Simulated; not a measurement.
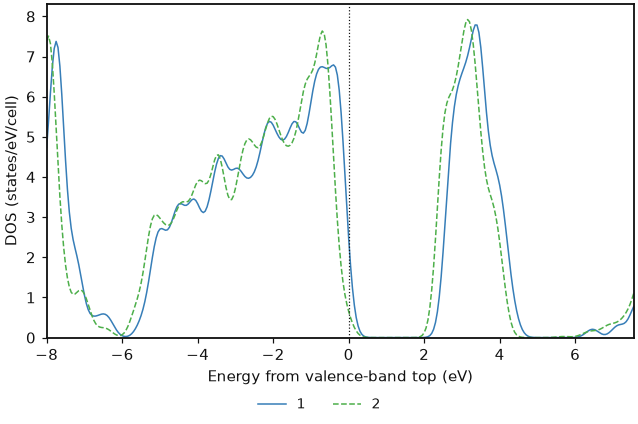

Densities of states of two runs on FeClO, space group Pmmn (No. 59), 6 atoms in the cell, each from its own valence-band top, built from the levels of each run's k mesh with Gaussians 0.4 eV wide, which blur the band edges.

Base run: DFT with PBE, PAW plane waves, Ueff = 6.6 eV on Fe d; Ueff = 5.26 eV on O p, spin-polarised, 5×3×6 k mesh, 420 eV cutoff.

The second run changes kpoints.mp_grid.shift from [0, 0, 0] to [0.5, 0.5, 0.5].

> Which curve is the changed run?

Curve 1. The base run has a gap of 2.33 eV on its mesh and moments of 10.0 μB in all; the changed run has a gap of 2.56 eV on its mesh and moments of 10.0 μB in all. The shifted mesh leaves out Γ and other symmetric points, so it misses a band edge and overstates the gap. The free energy falls by 0.2 meV an atom.

On the base run: Gaps of Fe, Co and Ni magnets come out somewhat low on these PAW datasets. The atoms aren't at rest in this cell (largest force 0.4 eV/Å), so the relaxed material can differ.

Cost: of two timed runs behind this (inputs of 6 atoms), the shorter needed 20 s of wall time and the longer 22 s, on one thread of Arm Neoverse V2. The hosts were shared, so the times are rough. The program was a development build.
